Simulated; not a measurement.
# A point defect in Ga2O3: what the electrons do

Supercell: a = 6.07 Å, b = 7.50 Å, c = 9.49 Å, α = 91.10°, β = 99.20°, γ = 101.68°.

Level of theory: DFT PBE, scalar-relativistic, plane waves, PAW.

Core electrons are frozen (PAW), so the maps are meaningful between the atoms, not at the nuclei.

### 1. The defect

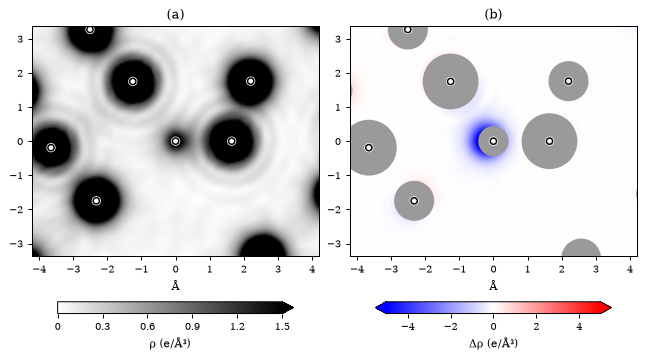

A point defect in Ga2O3, in a 40-site supercell (relaxed): (a) valence pseudo-density and (b) its difference from the perfect crystal, on a plane through the defect site (centre) and two of its neighbours; periodic copies of the defect may show near the edges. Circles mark nuclei; grey discs cover the cores in (b).

Host space group C2/m; k mesh 2×2×1, Gaussian smearing of 0.05 eV; spin-polarised. Periodic copies of the defect are only 6.1 Å apart, so its states may overlap. The defect started at one place with small seeded moments; other sites and spin states weren't tried.

Question: Which defect is it: H on an oxygen site, an oxygen vacancy or interstitial H?

Answer: H on an oxygen site: the site holds an atom whose density differs from that of its host twins. Counted by group (filled d shells left out), the cell holds 5 valence electrons fewer than the perfect one, and no moment. The electron count is odd, yet no moment remains: both spins share partly filled bands (by smearing, or filled at some k-points only), which isn't shown to be the ground state.

### 2. States near the Fermi level

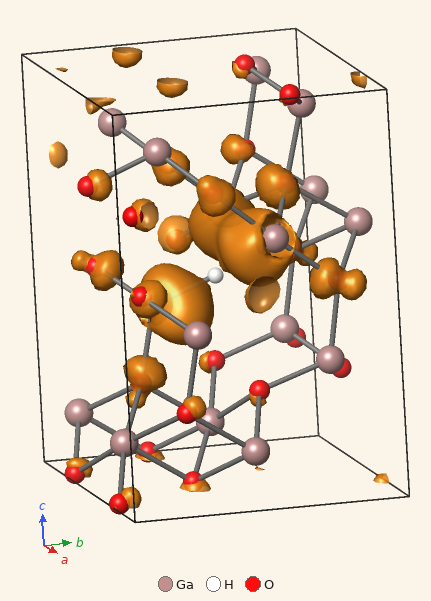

H on an oxygen site in Ga2O3 (40-site supercell, relaxed). Density of the Kohn–Sham states between +0.65 and +0.77 eV from the Fermi level, scaled to one electron: orange surface at 0.015 1/Å³, in the supercell (defect at the centre) seen slightly off an axis.

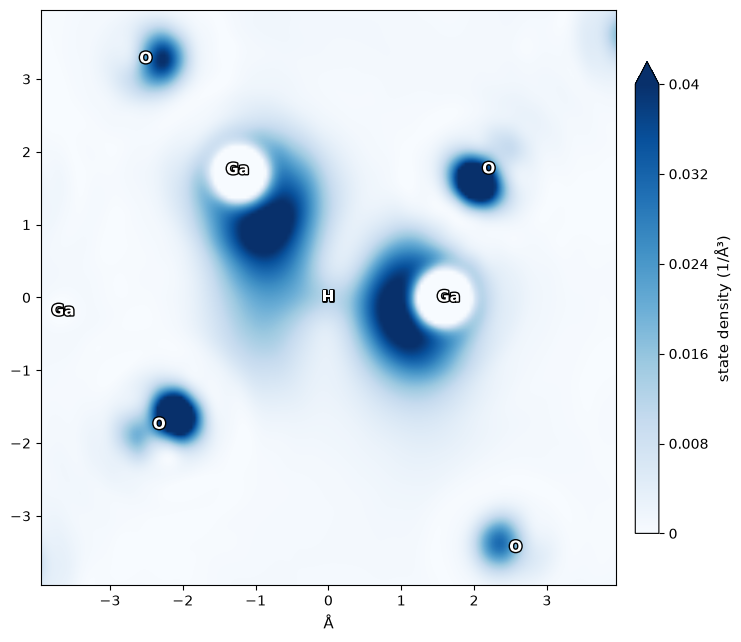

Second picture: a map on a plane through the defect site (centre) and two of its neighbours; periodic copies of the defect may show near the edges.

Question: Is this a localised defect state, and where does it sit?

Answer: The summed density of these states is partly localised: about 55 % of it stands above the even share that like atoms far from the site hold, and about 35 % lies on the four atoms within 2.2 Å of the site, out of 40. The largest shares are on one Ga atom 1.6 Å from the site (10 %), the H atom at the site (10 %), two Ga atoms 2.2 Å from the site (15 % together) and one O atom 2.7 Å from the site (under 10 %). Shares are sums over atomic cells sized by the Bader volumes. The cell has no gap at its Fermi level, and in so small a cell a shallow state also piles up near the site, so this doesn't show a bound level. Projected on a minimal set of atomic orbitals, a measure other than the cells, its character is Ga 4s (40 %), O 2p (25 %) and Ga 4p (25 %). The window holds 2 spin-orbitals, empty. The perfect supercell's gap on this k mesh is 2.4 eV (semilocal functionals narrow gaps, and a coarse mesh can miss the band edges).

### 3. Changing the charge

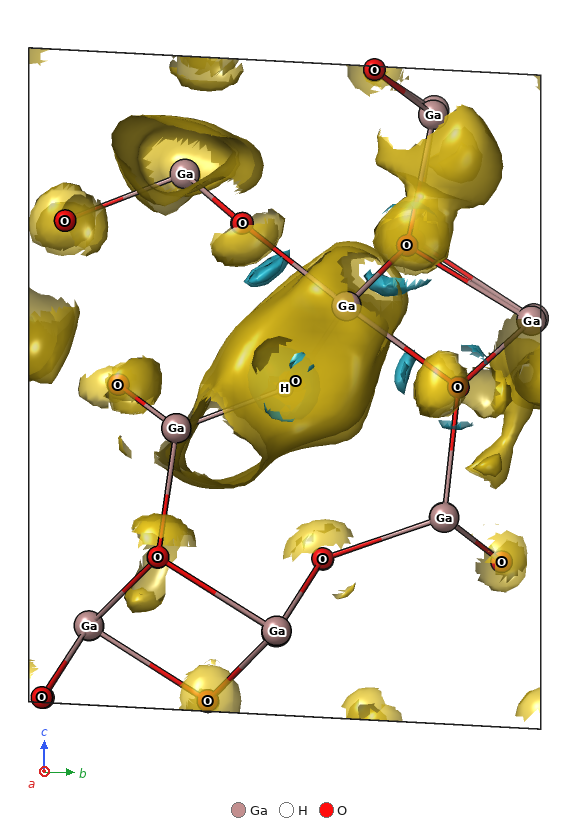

H on an oxygen site in Ga2O3 (40-site supercell, charge −1 at the neutral defect's positions). Change of density from the neutral defect, for each electron added, positive where density is gained: yellow surfaces at +0.005 and cyan ones at −0.005 1/Å³, in the supercell (defect at the centre) seen along the a axis (the regions close to the nuclei are left out). Cores are masked to 0.8 Å (Ga), 0.4 Å (H) and 0.6 Å (O).

Host space group C2/m; k mesh 2×2×1, Gaussian smearing of 0.05 eV; spin-polarised; the charge is compensated by a uniform background, with no correction for the cell's size. Periodic copies of the defect are only 6.1 Å apart, so its states may overlap. The defect started at one place with small seeded moments; other sites and spin states weren't tried.

Question: Where does the charge come from or go?

Answer: The map is the change of the whole density, so it holds the host's screening as well as the carrier: about 20 % of it stands above the even share that like atoms far from the site hold, and about 20 % lies on the four atoms within 2.2 Å of the site, out of 40. The largest shares are on one Ga atom 2.2 Å from the site (under 10 %).
- Shares are sums over atomic cells sized by the Bader volumes.
- Neither charge state keeps a moment in this calculation; in the one with an odd electron count both spins share partly filled bands, which isn't shown to be the ground state.
- The neutral cell has no gap at its Fermi level: its highest electrons sit in a partly filled band, so moments needn't be whole; PBE's narrow gaps, its spreading of carriers and the small cell can add to this.

Run times: 5 timed runs behind this (inputs of 40 atoms) took 11 s to 3.4 min of wall time each (median 74 s), on 4 threads of Intel Xeon Platinum 8259CL (Skylake/Cascade Lake). Launch command: `dft run input.yaml --threads 4 --pin off --max-ram 10240MiB --backend cpu --events-out ev --progress --plain --runs-dir out`. The machines were shared, and the program was a development build.
